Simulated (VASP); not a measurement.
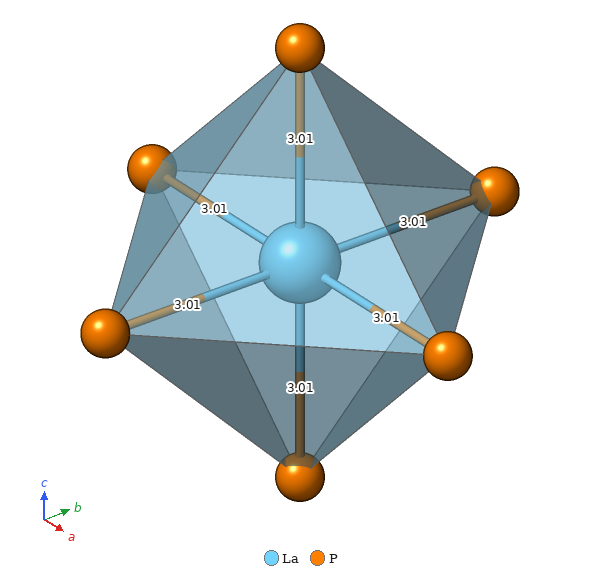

The LaP6 unit about La in LaP. Origin: an entry of the Crystallography Open Database, as set up for an electronic-structure calculation.

LaP, space group Fm-3m (No. 225), a = 6.025 Å, b = 6.025 Å, c = 6.025 Å, α = 90.00°, β = 90.00°, γ = 90.00°

```tsv
site	Wyckoff	x	y	z
La	4a	0.0000	0.0000	0.0000
P	4b	0.5000	0.0000	0.0000
```

> Give the distortion indices.

It is closest to the octahedron.

```csv
measure,value
mean bond length,3.013 Å
bond-length distortion index (Baur),0.000
effective coordination number (Hoppe),6.00
shape measure against the octahedron,0.00
shape measure against the trigonal prism,16.74
centre off the ligands' centroid by,0.00 Å
polyhedral volume,36.45 Å³
quadratic elongation,1.000
bond-angle variance,0.0 deg²
```

The PBEsol single point behind this (2 atoms in its input) took 37 s of wall time on one MPI rank of AMD EPYC 7R13 (Zen 3). The command was `mpirun -np 1 vasp_std > vasp.out`. The host was shared, so the time is rough.
